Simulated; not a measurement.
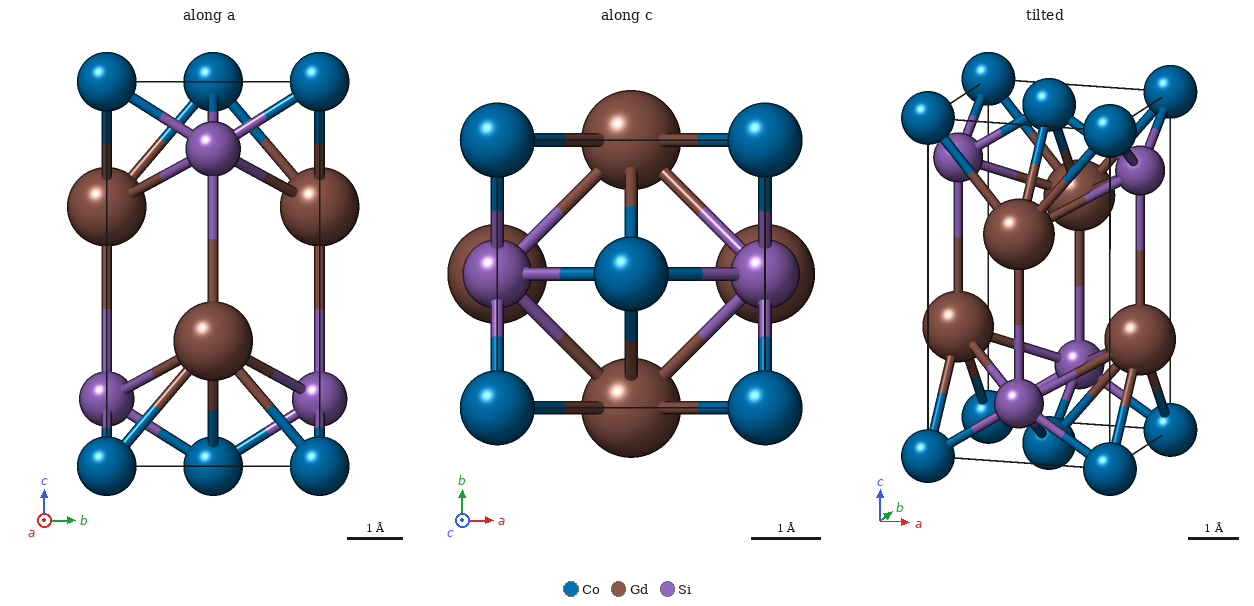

A ball-and-stick picture of a crystal structure, seen along the a axis, along the c axis and slightly off an axis. The box is the conventional unit cell; atoms on or close to its faces, edges and corners are drawn wherever they repeat.

Cell constants: a = 3.90 Å, b = 3.90 Å, c = 7.04 Å, α = 90.00°, β = 90.00°, γ = 90.00°.

The bonds drawn are Co–Gd up to 3.40 Å, Co–Si up to 2.91 Å, Gd–Si up to 3.72 Å (cut-off distances).

**Formula?**

GdCoSi. The cell holds 2 Gd, 2 Co, 2 Si, counting shared atoms by their share.

**State the space group and its number.**

P4/nmm (No. 129), with Co on 2a, Gd on 2c and Si on 2c.

**Identify the structure type.**

PbFCl type.

**What kind of network do the bonds form?**

The bonds build a three-dimensional framework.

It goes back to a structure listed in the Materials Project. Earlier steps of the study, as a rule a relaxation of our own, may have changed the cell and positions, so they can lie some per cent off the listed ones. The program was used for an electronic-structure calculation on it.

Timing: the PBE single point behind this (6 atoms in its input) needed 9 s on 8 threads of Arm Neoverse V1, with a peak memory of 0.77 GiB. Command: `dft run input.yaml --threads 8 --pin off --max-ram 14336MiB --backend cpu --events-out ev --progress --plain --runs-dir out`. The host was shared, so the time is rough. The program was a development build.
